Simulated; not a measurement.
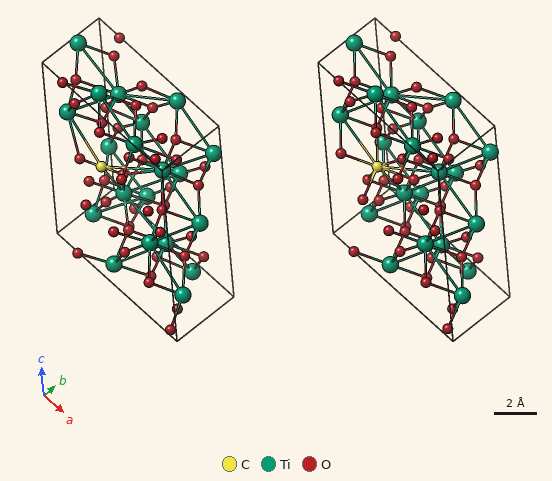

Two geometries of a defect cell of composition Ti₁₇CO₃₆, drawn at one scale. One is the start of a relaxation, the other its converged end. A ball-and-stick model of the cell of the calculation (origin shifted), seen slightly off an axis.

Theory: DFT PBE, scalar-relativistic, plane waves, PAW. (plane-wave cutoff 420 eV; k-point mesh 2 × 2 × 2; occupations gaussian; smearing width 0.02 eV; mesh shifted by (0.5, 0.5, 0.5); no spin polarisation; atoms relaxed in a fixed cell; force threshold 0.03 eV/Å; at most 40 steps)

### Which one is relaxed?

The left one is the relaxed one. The energy falls by 4.849 eV per cell of the calculation in 11 accepted moves (12 points after the start). Largest force component: 1.9 eV/Å at the start, 0.026 eV/Å at the end. 1 step only repeated the SCF at the same geometry. The largest moves, 0.81 Å, are those of O atoms. Largest moves by element: O 0.81 Å, Ti 0.24 Å. C stays in place. The cell stays as it was. Among the contacts that change: C–O 2.002 → 1.192 Å, O–Ti 1.946 → 2.372 Å, O–Ti 2.002 → 2.340 Å, C–O 1.946 → 2.216 Å. Among the angles between lasting bonds that change: Ti–O–Ti 154.9° → 124.6°, Ti–O–Ti 154.9° → 169.0°, Ti–O–Ti 154.9° → 142.7°. Cost: 7.1 min on 8 threads of Arm Neoverse N1 (shared host), peak memory 2.7 GiB.
